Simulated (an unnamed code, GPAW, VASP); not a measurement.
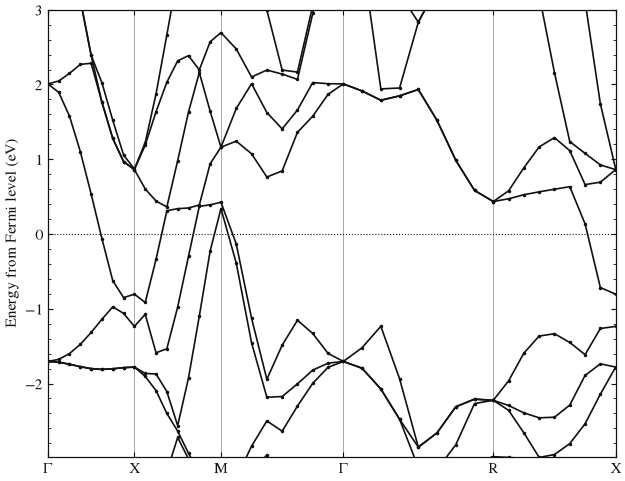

Band structure. Energies are counted from the Fermi level.

Which system does the plot belong to?
A. LiH, space group I4/mmm, 2 atoms in the primitive cell (a = 2.938 Å, c = 3.915 Å (tetragonal axes)); PBEsol
B. cubic perovskite-type ZrPbO₃, space group Pm-3m, 5 atoms in the cell (cubic a = 4.142 Å); r2SCAN
C. CsCl-type ZrOs, space group Pm-3m (No. 221), 2 atoms in the cell (cubic a = 3.263 Å); LDA

C. A metal: bands cross the Fermi level along this path. A simple cubic lattice: the path Γ–X–M–Γ–R–X runs through the special points of its Brillouin zone.

Method: LDA, all-electron LAPW, no spin polarisation, no spin-orbit coupling, 8×8×8 k mesh, Fermi-Dirac smearing of 0.05 eV (unnamed code).

Spin-orbit coupling is left out, which matters for Os. The cell is at −8 GPa in this functional. Bands are joined in order of energy, so crossings between the computed points show as kinks or gaps.

How long it took:

- unnamed code: 15 s of wall time on 1 thread of an Intel Xeon Platinum 8488C (Sapphire Rapids), started by `dft run input.yaml --threads 1 --pin off --max-ram 3072MiB --backend cpu --events-out ev --progress --plain --runs-dir out`.

The time is that of one run on a shared host, so it is rough. A run may also have computed things that aren't shown. The unnamed code was a development build.
